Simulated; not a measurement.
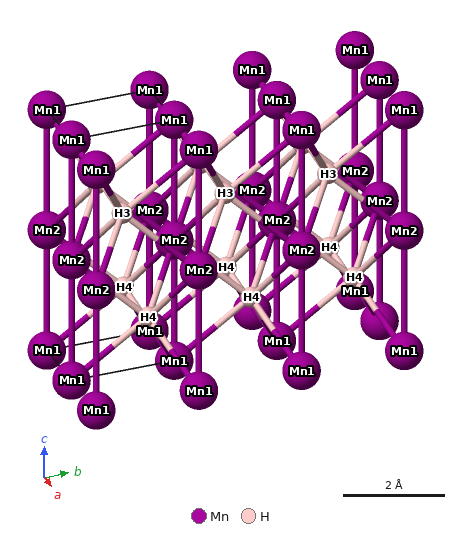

This is a symmetric starting cell of MnH (made from another compound by putting Mn in place of Ti). A ball-and-stick model of the cell of the calculation, repeated 2 × 3 × 1 with one cell outlined, seen slightly off an axis.

Theory: DFT PBEsol, scalar-relativistic, plane waves, PAW. (plane-wave cutoff 420 eV; k-point mesh 18 × 18 × 8; occupations gaussian; smearing width 0.1 eV; collinear spin)

Change: The cell is strained by +1.0 % along c and +2.5 % across it (volume +6.1 %), the atoms keeping their fractional coordinates. No relaxation follows. The starting cell wasn't computed here and needn't be at equilibrium, so the pressure needn't be due to the change alone.

**What is the effect?**

Near-neighbour distances before and after: H–Mn 1.980 → 2.017 Å, Mn–Mn 2.458 → 2.482 Å. The space group stays P6_3/mmc (No. 194). The pressure is −10.4 GPa (not all of it need come from the change, since the unchanged cell can be under pressure at this level too). The principal stresses (compression positive) are 0.0 GPa along c and −15.7 GPa across it. All forces vanish by symmetry.

Drawn alike, the variant:

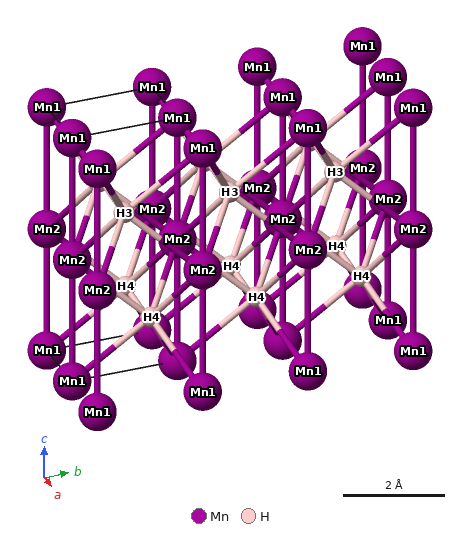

The PBEsol single point behind this (4 atoms in its input) needed 64 s of wall time on one thread (processor not recorded). Launch command: `dft run input.yaml --threads 1 --pin off --max-ram 1331MiB --backend cpu --events-out ev --progress --plain --runs-dir out`. The program was a development build.
